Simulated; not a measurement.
## Nudged elastic band of Al6Ga3N8 (part 1 of 2)

- system: Al6Ga3N8 (defect cell, 17 atoms in the cell)
- method: DFT PBE, scalar-relativistic, plane waves, PAW, no spin polarisation

The structure derives from a Materials Project entry. It belongs to a series of runs on one base structure; here: climbing-image band for the jump of Ga by 1.01 A. Figures and captions count atoms from 1; the log counts them from 0 in places.

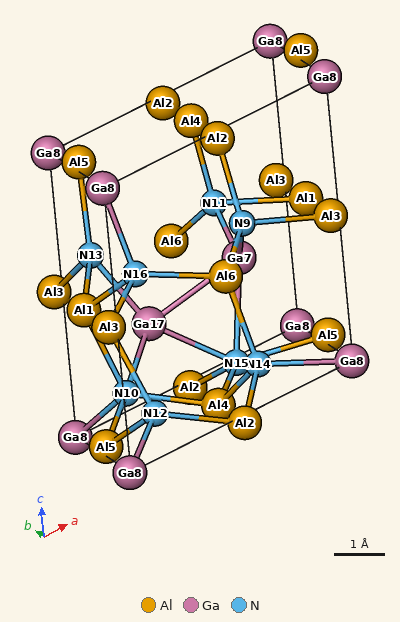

*The starting structure (ball-and-stick view of the cell of the calculation, seen slightly off an axis; atoms are numbered from 1 in the order of the input). An atom can appear more than once, as a periodic image.*

**Input file**
```yaml
crystal:
  lattice:
    - [-4.4386454926, 4.4386454926, 0.0]
    - [0.0, 4.4386454926, -4.4386454926]
    - [-4.4386454926, 0.0, -4.4386454926]
  atoms:
    - { symbol: Al, position: [-0.0296334839, 0.4819330927, 0.521502954] }
    - { symbol: Al, position: [0.5130037124, 0.0176202115, -0.0301289874] }
    - { symbol: Al, position: [-0.0305694493, 0.0259048182, 0.5181408893] }
    - { symbol: Al, position: [0.510859274, 0.4892881161, -0.0256482271] }
    - { symbol: Al, position: [0.0090398323, 0.4796640752, 0.0269579166] }
    - { symbol: Al, position: [0.4888923957, 0.0037494231, 0.4960620101] }
    - { symbol: Ga, position: [0.652533652, 0.4528927979, 0.4419317265] }
    - { symbol: Ga, position: [-0.0051447465, -0.0014143212, 0.000408488] }
    - { symbol: "N", position: [0.6068414972, 0.1199496981, 0.62172743] }
    - { symbol: "N", position: [0.1469837176, 0.6174895801, 0.1430575764] }
    - { symbol: "N", position: [0.6086253735, 0.6449236643, 0.6275664257] }
    - { symbol: "N", position: [0.1469639385, 0.0908436121, 0.1378571502] }
    - { symbol: "N", position: [0.056062256, 0.639687144, 0.6608019953] }
    - { symbol: "N", position: [0.6180903708, 0.124925107, 0.1219142251] }
    - { symbol: "N", position: [0.6401507869, 0.6467742624, 0.0537620358] }
    - { symbol: "N", position: [0.1259598018, 0.1179970418, 0.6329649102] }
    - { symbol: Ga, position: [0.2914740751, 0.6942904747, 0.3212298411] }
basis:
  ecutwfc: 420
  xc_grid: 2
kpoints:
  mp_grid: { grid: [2, 2, 2], shift: [0.0, 0.0, 0.0] }
hamiltonian:
  xc: pbe
scf:
  occupations: { method: gaussian, width: 0.02 }
output:
  forces: true
neb:
  images: 5
  f_tol: 0.05
  max_iterations: 70
  order_check: false
  final_atoms:
    - { symbol: Al, position: [-0.0004949365, 0.4698710126, 0.5176202115] }
    - { symbol: Al, position: [0.5261974373, 0.021502954, -0.0180669073] }
    - { symbol: Al, position: [-0.0134762583, 0.0181408893, 0.5259048182] }
    - { symbol: Al, position: [0.5255008371, 0.4743517729, -0.0107118839] }
    - { symbol: Al, position: [-0.0156618241, 0.5269579166, -0.0203359248] }
    - { symbol: Al, position: [0.5112961711, -0.0039379899, 0.5037494231] }
    - { symbol: Ga, position: [0.5061505796, 0.500408488, 0.4985856788] }
    - { symbol: Ga, position: [-0.0473581763, -0.0580682735, -0.0471072021] }
    - { symbol: "N", position: [0.6230782462, 0.1329649102, 0.6179970418] }
    - { symbol: "N", position: [0.1593129149, 0.5537620358, 0.1467742624] }
    - { symbol: "N", position: [0.6350702971, 0.6219142251, 0.624925107] }
    - { symbol: "N", position: [0.1434486047, 0.1608019953, 0.139687144] }
    - { symbol: "N", position: [0.1243352993, 0.6378571502, 0.5908436121] }
    - { symbol: "N", position: [0.6188845366, 0.1275664257, 0.1449236643] }
    - { symbol: "N", position: [0.5924691258, 0.6430575764, 0.1174895801] }
    - { symbol: "N", position: [0.1514813746, 0.12172743, 0.6199496981] }
    - { symbol: Ga, position: [0.1930056091, 0.8212298411, 0.1942904747] }
```

Run on 4 threads of Arm Neoverse N1, 24 GiB of memory available, shared host.

Launch command:
```bash
dft run input.yaml --threads 4 --pin off --max-ram 10240MiB --backend cpu --events-out ev --progress --plain --runs-dir out
```

**Output**
```
Warning: neb: disabling space-group detection — the band's intermediate images generally break the endpoint symmetry, so no spatial operation reduces the k-mesh or symmetrises the density, except that a semilocal band can use its path's symmetry ahead of convergence; time reversal is kept, so that k and −k are solved as one point where they differ and the mesh holds both, and exact exchange and, on two spinor components, a DFT+U term hold to it where the run has them: on two components no moment then forms, and a state that bears one, which a typed moment (crystal.atoms[].spin; refused beside efield: under a hybrid functional) reaches, can lie lower, under hf by electronvolts; crystal.symmetry.detect: false (a key that needs symmetry detection or time reversal refuses this as the deck is read) with time_reversal: false beside it drops time reversal too
Engine: dft, aarch64-unknown-linux-gnu
Pseudopotentials: kind: paw
Pseudopotential: Al, paw, valence charge 3, recommended cutoff 420 eV (normal), Al.paw
Pseudopotential: Ga, paw, valence charge 13, recommended cutoff 420 eV (normal), Ga.paw
Pseudopotential: N, paw, valence charge 5, recommended cutoff 420 eV (normal), N.paw
Functional definition: PBE
  parameter kappa = 0.804
  parameter beta = 0.06672455060314922
  exchange = pbe_x(kappa = kappa, mu = beta*pi^2/3)
  correlation = pbe_c(beta = beta)
parallel-image band execution: 4 concurrent image workers
NEB image 0
Crystal: 17 atoms, lattice volume = 174.897 Å³
Basis set: ecut = 420 eV, 3479 PW (Γ), exchange–correlation on 90×90×90 points (8 copies of the dense FFT grid, shifted against one another)
Bands: 66, of which v1, the nominal top of the filled ones, is band 49 counted from 1 (48 counted from 0)
Symmetry: 1 space group operations
k-points: 8
Non-local potential: Al, projectors of the file, l = 0: 2, l = 1: 2, l = 2: 1
Non-local potential: Ga, projectors of the file, l = 0: 2, l = 1: 2, l = 2: 3, l = 3: 1
Non-local potential: N, projectors of the file, l = 0: 2, l = 1: 2, l = 2: 1
PAW form: soft (Blöchl's): semilocal exchange-correlation on the pseudo side does not see the compensation charge
PAW one-centre angular grid: Al, 110 points (default); XC on 64 Gauss nodes
PAW one-centre angular grid: Ga, 590 points (default); XC on 64 Gauss nodes
PAW one-centre angular grid: N, 110 points (default); XC on 64 Gauss nodes
Initial density: superposition of atomic densities (neutral atoms: chi_scale 0, normalization atom), corrected by the library's trained network
Initial wavefunctions: pseudopotential atomic-orbital guess
Functional: x = pbe(κ = 0.804, μ = 0.2195149727645171), c = pbe(β = 0.06672455060314922)
SCF iter   1: F=—  HF=-17653.823245 eV  |F-HF|=—  |Δ(HF+E_count)|=         —  Δρ=7.34e-3  dr2=8.58e-2  ethr=1.77e-3  ⟨swp⟩=6.5  Hψ=2398  notcnv=0  defer=30
preconditioner: auto → Resta (q_TF=auto, 2.473 Å⁻¹)  ε∞=4.3  [insulator: Δε(μ)=0.115 eV  Ē_g=15.198 eV  σ=0.020 eV  W_gap=1.00  n_scr=58 (ndim 8)  ℏωp=27.7 eV  f_vac=0.000  D(μ)=0.00/eV (n_scr^D=0)  ε∞_Penn≈4.3]
SCF iter   2: F=—  HF=-17653.806332 eV  |F-HF|=—  |Δ(HF+E_count)|=   1.69e-2  Δρ=3.91e-3  dr2=2.55e-2  ethr=8.85e-5  ⟨swp⟩=2.0  Hψ=667  notcnv=0  defer=93
SCF iter   3: F=—  HF=-17653.800405 eV  |F-HF|=—  |Δ(HF+E_count)|=   5.93e-3  Δρ=5.69e-4  dr2=7.09e-4  ethr=2.63e-5  ⟨swp⟩=2.0  Hψ=749  notcnv=0  defer=93
SCF iter   4: F=—  HF=-17653.800272 eV  |F-HF|=—  |Δ(HF+E_count)|=   1.33e-4  Δρ=3.52e-4  dr2=1.77e-4  ethr=7.31e-7  ⟨swp⟩=2.0  Hψ=836  notcnv=0  defer=93
SCF iter   5: F=—  HF=-17653.800160 eV  |F-HF|=—  |Δ(HF+E_count)|=   1.11e-4  Δρ=8.61e-5  dr2=1.96e-5  ethr=1.82e-7  ⟨swp⟩=2.0  Hψ=799  notcnv=0  defer=93
SCF iter   6: F=—  HF=-17653.800114 eV  |F-HF|=—  |Δ(HF+E_count)|=   4.65e-5  Δρ=2.80e-5  dr2=1.86e-6  ethr=2.02e-8  ⟨swp⟩=2.1  Hψ=640  notcnv=0  defer=93
SCF iter   7: F=—  HF=-17653.800114 eV  |F-HF|=—  |Δ(HF+E_count)|=   2.48e-7  Δρ=1.25e-5  dr2=2.10e-7  ethr=1.91e-9  ⟨swp⟩=2.0  Hψ=810  notcnv=0  defer=93
SCF iter   8: F=-17653.800114 eV  HF=-17653.800114 eV  |F-HF|=1.61e-8  |Δ(HF+E_count)|=   1.59e-7  Δρ=3.79e-6  dr2=2.54e-8  ethr=1.03e-10  ⟨swp⟩=4.0  Hψ=1722  notcnv=0
SCF 1 converged in 8 iterations: F = -17653.800114 eV  dr2 = 2.54e-8
  greatest PAW one-centre occupation: 0.996 electrons in one spin orbital (limit 2), on the Ga atom at site 16 (counted from 0), in its partial waves of l = 2
NSCF: frozen V_eff on 8 k-points
NEB image 6
SCF iter   1: F=—  HF=-17653.822994 eV  |F-HF|=—  |Δ(HF+E_count)|=         —  Δρ=7.34e-3  dr2=8.57e-2  ethr=1.77e-3  ⟨swp⟩=6.6  Hψ=2411  notcnv=0  defer=26
SCF iter   2: F=—  HF=-17653.806081 eV  |F-HF|=—  |Δ(HF+E_count)|=   1.69e-2  Δρ=3.91e-3  dr2=2.55e-2  ethr=8.84e-5  ⟨swp⟩=2.0  Hψ=667  notcnv=0  defer=93
SCF iter   3: F=—  HF=-17653.800153 eV  |F-HF|=—  |Δ(HF+E_count)|=   5.93e-3  Δρ=5.65e-4  dr2=6.98e-4  ethr=2.63e-5  ⟨swp⟩=2.0  Hψ=749  notcnv=0  defer=93
SCF iter   4: F=—  HF=-17653.800025 eV  |F-HF|=—  |Δ(HF+E_count)|=   1.28e-4  Δρ=3.53e-4  dr2=1.77e-4  ethr=7.19e-7  ⟨swp⟩=2.0  Hψ=840  notcnv=0  defer=93
SCF iter   5: F=—  HF=-17653.799913 eV  |F-HF|=—  |Δ(HF+E_count)|=   1.12e-4  Δρ=8.50e-5  dr2=1.91e-5  ethr=1.82e-7  ⟨swp⟩=2.0  Hψ=799  notcnv=0  defer=93
SCF iter   6: F=—  HF=-17653.800114 eV  |F-HF|=—  |Δ(HF+E_count)|=   2.01e-4  Δρ=2.72e-5  dr2=1.72e-6  ethr=1.97e-8  ⟨swp⟩=2.4  Hψ=693  notcnv=0  defer=93
SCF iter   7: F=—  HF=-17653.800114 eV  |F-HF|=—  |Δ(HF+E_count)|=   2.49e-7  Δρ=1.28e-5  dr2=2.12e-7  ethr=1.78e-9  ⟨swp⟩=2.0  Hψ=810  notcnv=0  defer=93
SCF iter   8: F=-17653.800114 eV  HF=-17653.800114 eV  |F-HF|=1.19e-8  |Δ(HF+E_count)|=   1.75e-7  Δρ=3.65e-6  dr2=2.45e-8  ethr=1.03e-10  ⟨swp⟩=4.0  Hψ=1722  notcnv=0
SCF 2 converged in 8 iterations: F = -17653.800114 eV  dr2 = 2.45e-8
[... from here on the iterations of each SCF are left out, up to the last one ...]
NSCF: frozen V_eff on 8 k-points
NEB end point (image 0): max|allowed force component| = 1.171e-2 eV/Å (the criterion of neb.relax_end_points is 1.000e-2)
NEB end point (image 6): max|allowed force component| = 1.171e-2 eV/Å (the criterion of neb.relax_end_points is 1.000e-2)
NEB image 1
preconditioner: auto → Resta (q_TF=auto, 2.473 Å⁻¹)  ε∞=4.3  [insulator: Δε(μ)=0.107 eV  Ē_g=15.260 eV  σ=0.020 eV  W_gap=1.00  n_scr=58 (ndim 8)  ℏωp=27.7 eV  f_vac=0.000  D(μ)=0.01/eV (n_scr^D=0)  ε∞_Penn≈4.3]
SCF 3 converged in 8 iterations: F = -17653.417312 eV  dr2 = 1.16e-8
NEB image 2
preconditioner: auto → Resta (q_TF=auto, 2.473 Å⁻¹)  ε∞=4.3  [insulator: Δε(μ)=0.255 eV  Ē_g=15.292 eV  σ=0.020 eV  W_gap=1.00  n_scr=58 (ndim 8)  ℏωp=27.7 eV  f_vac=0.000  D(μ)=0.00/eV (n_scr^D=0)  ε∞_Penn≈4.3]
SCF 4 converged in 9 iterations: F = -17652.670356 eV  dr2 = 3.22e-8
NEB image 3
preconditioner: auto → Kerker (q_TF=auto, 2.473 Å⁻¹)  [metal: Δε(μ)=0.009 eV  Ē_g=15.295 eV  σ=0.020 eV  W_gap=0.25  n_scr=58 (ndim 8)  ℏωp=27.7 eV  f_vac=0.000  D(μ)=26.06/eV (n_scr^D=410)]
SCF 5 converged in 11 iterations: F = -17652.318272 eV  dr2 = 3.24e-8
NEB image 4
SCF 6 converged in 9 iterations: F = -17652.670356 eV  dr2 = 3.17e-8
NEB image 5
SCF 7 converged in 8 iterations: F = -17653.417312 eV  dr2 = 1.12e-8
NEB iter   1: max|band force component| = 1.336e0 eV/Å  barrier→ = 1.4818 eV  barrier← = 1.4818 eV  Δτ_max = 0.0466 Å  (61 SCF iters)
NEB image 1
Initial density: handed on by an earlier stage of this run
Initial wavefunctions: those handed on with the density
preconditioner: auto → Resta (q_TF=auto, 2.473 Å⁻¹)  ε∞=4.3  [insulator: Δε(μ)=0.099 eV  Ē_g=15.226 eV  σ=0.020 eV  W_gap=1.00  n_scr=58 (ndim 8)  ℏωp=27.7 eV  f_vac=0.000  D(μ)=0.03/eV (n_scr^D=0)  ε∞_Penn≈4.3]
SCF 8 converged in 7 iterations: F = -17653.536781 eV  dr2 = 1.82e-8
NEB image 2
preconditioner: auto → Resta (q_TF=auto, 2.473 Å⁻¹)  ε∞=4.3  [insulator: Δε(μ)=0.306 eV  Ē_g=15.262 eV  σ=0.020 eV  W_gap=1.00  n_scr=58 (ndim 8)  ℏωp=27.7 eV  f_vac=0.000  D(μ)=0.00/eV (n_scr^D=0)  ε∞_Penn≈4.3]
SCF 9 converged in 7 iterations: F = -17652.856805 eV  dr2 = 7.54e-8
NEB image 3
preconditioner: auto → Resta (q_TF=auto, 2.473 Å⁻¹)  ε∞=4.3  [insulator: Δε(μ)=0.023 eV  Ē_g=15.281 eV  σ=0.020 eV  W_gap=0.59  n_scr=58 (ndim 8)  ℏωp=27.7 eV  f_vac=0.000  D(μ)=18.85/eV (n_scr^D=258)  ε∞_Penn≈4.3]
SCF 10 converged in 7 iterations: F = -17652.500556 eV  dr2 = 2.95e-8
NEB image 4
SCF 11 converged in 7 iterations: F = -17652.856805 eV  dr2 = 7.45e-8
NEB image 5
SCF 12 converged in 7 iterations: F = -17653.536780 eV  dr2 = 1.84e-8
NEB iter   2: max|band force component| = 7.702e-1 eV/Å  barrier→ = 1.2996 eV  barrier← = 1.2996 eV  Δτ_max = 0.1854 Å  (35 SCF iters)
[... from here on the SCF iterations and repeated set-up lines of each step are left out, up to the last step ...]
NEB image 1
SCF 13 converged in 7 iterations: F = -17653.525876 eV  dr2 = 5.92e-8
NEB image 2
SCF 14 converged in 9 iterations: F = -17652.830257 eV  dr2 = 9.30e-9
NEB image 3
SCF 15 converged in 11 iterations: F = -17652.350300 eV  dr2 = 3.32e-8
NEB image 4
SCF 16 converged in 9 iterations: F = -17652.830247 eV  dr2 = 9.48e-9
NEB image 5
SCF 17 converged in 7 iterations: F = -17653.525875 eV  dr2 = 5.87e-8
NEB iter   3: max|band force component| = 1.355e0 eV/Å  barrier→ = 1.4498 eV  barrier← = 1.4498 eV  Δτ_max = 0.0961 Å  (43 SCF iters)
NEB image 1
SCF 18 converged in 7 iterations: F = -17653.590680 eV  dr2 = 2.15e-8
NEB image 2
SCF 19 converged in 8 iterations: F = -17653.038461 eV  dr2 = 2.54e-8
NEB image 3
SCF 20 converged in 11 iterations: F = -17652.640058 eV  dr2 = 1.68e-8
NEB image 4
SCF 21 converged in 8 iterations: F = -17653.038488 eV  dr2 = 2.50e-8
NEB image 5
SCF 22 converged in 7 iterations: F = -17653.590689 eV  dr2 = 2.23e-8
NEB iter   4: max|band force component| = 2.768e-1 eV/Å  barrier→ = 1.1601 eV  barrier← = 1.1601 eV  CI = image 3  Δτ_max = 0.0260 Å  (41 SCF iters)
NEB image 1
SCF 23 converged in 6 iterations: F = -17653.591498 eV  dr2 = 8.90e-9
NEB image 2
SCF 24 converged in 6 iterations: F = -17653.057791 eV  dr2 = 2.96e-8
NEB image 3
SCF 25 converged in 6 iterations: F = -17652.646708 eV  dr2 = 7.81e-8
NEB image 4
SCF 26 converged in 6 iterations: F = -17653.057808 eV  dr2 = 2.98e-8
NEB image 5
SCF 27 converged in 6 iterations: F = -17653.591505 eV  dr2 = 8.43e-9
NEB iter   5: max|band force component| = 2.324e-1 eV/Å  barrier→ = 1.1534 eV  barrier← = 1.1534 eV  CI = image 3  Δτ_max = 0.0113 Å  (30 SCF iters)
NEB image 1
SCF 28 converged in 6 iterations: F = -17653.591907 eV  dr2 = 2.08e-8
NEB image 2
SCF 29 converged in 6 iterations: F = -17653.064091 eV  dr2 = 2.05e-8
NEB image 3
SCF 30 converged in 6 iterations: F = -17652.650470 eV  dr2 = 1.11e-8
NEB image 4
SCF 31 converged in 6 iterations: F = -17653.064106 eV  dr2 = 2.08e-8
NEB image 5
SCF 32 converged in 6 iterations: F = -17653.591913 eV  dr2 = 2.12e-8
NEB iter   6: max|band force component| = 6.719e-2 eV/Å  barrier→ = 1.1496 eV  barrier← = 1.1496 eV  CI = image 3  Δτ_max = 0.0072 Å  (30 SCF iters)
NEB image 1
preconditioner: auto → Resta (q_TF=auto, 2.473 Å⁻¹)  ε∞=4.3  [insulator: Δε(μ)=0.067 eV  Ē_g=15.239 eV  σ=0.020 eV  W_gap=0.98  n_scr=58 (ndim 8)  ℏωp=27.7 eV  f_vac=0.000  D(μ)=0.89/eV (n_scr^D=0)  ε∞_Penn≈4.3]
SCF 33 converged in 6 iterations: F = -17653.592412 eV  dr2 = 2.40e-9
NEB image 2
preconditioner: auto → Resta (q_TF=auto, 2.473 Å⁻¹)  ε∞=4.3  [insulator: Δε(μ)=0.359 eV  Ē_g=15.278 eV  σ=0.020 eV  W_gap=1.00  n_scr=58 (ndim 8)  ℏωp=27.7 eV  f_vac=0.000  D(μ)=0.00/eV (n_scr^D=0)  ε∞_Penn≈4.3]
SCF 34 converged in 6 iterations: F = -17653.068244 eV  dr2 = 5.14e-9
NEB image 3
preconditioner: auto → Resta (q_TF=auto, 2.473 Å⁻¹)  ε∞=4.3  [insulator: Δε(μ)=0.024 eV  Ē_g=15.278 eV  σ=0.020 eV  W_gap=0.58  n_scr=58 (ndim 8)  ℏωp=27.7 eV  f_vac=0.000  D(μ)=13.82/eV (n_scr^D=168)  ε∞_Penn≈4.3]
SCF 35 converged in 6 iterations: F = -17652.651906 eV  dr2 = 9.96e-9
NEB image 4
SCF 36 converged in 6 iterations: F = -17653.068253 eV  dr2 = 5.22e-9
NEB image 5
iter 1 solved again at ethr=2.34e-7 eV; its pass at ethr=3.10e-3 eV (dr2=2.27e-4 eV) is discarded
SCF iter   1: F=—  HF=-17653.592334 eV  |F-HF|=—  |Δ(HF+E_count)|=         —  Δρ=4.83e-4  dr2=2.36e-4  ethr=2.34e-7  ⟨swp⟩=2.0  Hψ=1624  notcnv=0
SCF iter   2: F=—  HF=-17653.592277 eV  |F-HF|=—  |Δ(HF+E_count)|=   5.68e-5  Δρ=2.32e-4  dr2=5.53e-5  ethr=2.34e-7  ⟨swp⟩=2.0  Hψ=861  notcnv=0
SCF iter   3: F=—  HF=-17653.592416 eV  |F-HF|=—  |Δ(HF+E_count)|=   1.39e-4  Δρ=2.51e-5  dr2=1.21e-6  ethr=5.70e-8  ⟨swp⟩=2.0  Hψ=872  notcnv=0
SCF iter   4: F=—  HF=-17653.592416 eV  |F-HF|=—  |Δ(HF+E_count)|=   2.43e-7  Δρ=1.21e-5  dr2=1.68e-7  ethr=1.25e-9  ⟨swp⟩=2.0  Hψ=908  notcnv=0
iter 5 did not close the SCF: its close was put off for the readings that it lacked (scf_convergence_deferred on its scf_iter line)
SCF iter   5: F=-17653.592416 eV  HF=-17653.592416 eV  |F-HF|=1.52e-8  |Δ(HF+E_count)|=   1.80e-7  Δρ=3.08e-6  dr2=1.87e-8  ethr=1.73e-10  ⟨swp⟩=2.0  Hψ=916  notcnv=0
SCF iter   6: F=-17653.592416 eV  HF=-17653.592416 eV  |F-HF|=3.27e-10  |Δ(HF+E_count)|=   3.06e-9  Δρ=9.05e-7  dr2=2.09e-9  ethr=1.93e-11  ⟨swp⟩=2.0  Hψ=1604  notcnv=0
SCF 37 converged in 6 iterations: F = -17653.592416 eV  dr2 = 2.09e-9
NEB image 1
NSCF: frozen V_eff on 8 k-points
NEB image 2
NSCF: frozen V_eff on 8 k-points
NEB image 4
NSCF: frozen V_eff on 8 k-points
NEB image 5
NSCF: frozen V_eff on 8 k-points
NEB image 3
NSCF: frozen V_eff on 8 k-points
the search or the solves at the SCF's close seem to have found levels that the self-consistency loop had missed (the run counts 1). By its estimate they hold under 1e-12 electrons; where the run keeps them, the occupations were computed again with them
NEB iter   7: max|band force component| = 2.196e-2 eV/Å  barrier→ = 1.1482 eV  barrier← = 1.1482 eV  CI = image 3  Δτ_max = 0.0000 Å  (30 SCF iters)
```

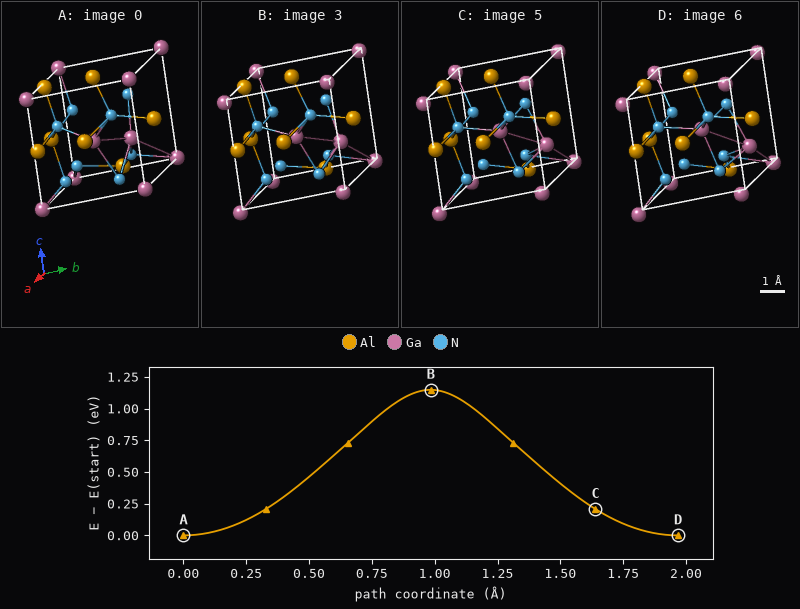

*Images of the last band (counted from 0; ball-and-stick, reduced simulation cell, seen slightly off an axis) above the energy along the path; the line is a cubic interpolation that uses the forces.*

The highest image is number 3, 1.148 eV above the start and 1.148 eV above the end (the climbing image); start and end have the same energy. The path is 1.97 Å long, and Ga17 moves most (1.01 Å). The band converged in 7 iterations.

```
SCF converged after 6 iterations
Free energy (F): -17652.651906 eV
Harris-Foulkes:  -17652.651906 eV  (|F-HF|=3.51e-9)
Internal energy: -17652.649040 eV  (E = F + TS)
E sigma→0 (E₀):  -17652.650473 eV
Entropy (-TS):   -0.002867 eV (-0.169 meV/atom)
Fermi energy:    12.326587 eV
--- Per-component energies (eV) ---
  E_band       = 92.669194
  E_kinetic    = 1589.717355
  E_local      = -8276.022686  (includes V_loc(G=0)·N_el)
  E_nonlocal   = 1712.103856
  E_hartree    = 3737.990618
  E_xc         = -945.633202
  E_vxc        = -984.789169  (∫ρ·V_xc dr)
  E_paw        = -9800.388506  (= ΣΔE_a)
  E_vpaw       = -1424.322642  (= ΣTr[D̂ρ^β])
  E_aug_tail   = 0.000449  (compensation charges beyond the density's cutoff)
  E_ewald      = -5670.416924
  E_smearing   = -0.002867  (= −TS)
  E_closure    = 0.000000  (closes the sum)
  Σ components = -17652.651906   (vs F -17652.651906, Δ=0.00e0)
```

The PBE path search behind this (17 atoms in its input) took 2 min (wall time) on 4 threads of Arm Neoverse N1. The machine was shared, so the time is rough. The program was a development build.
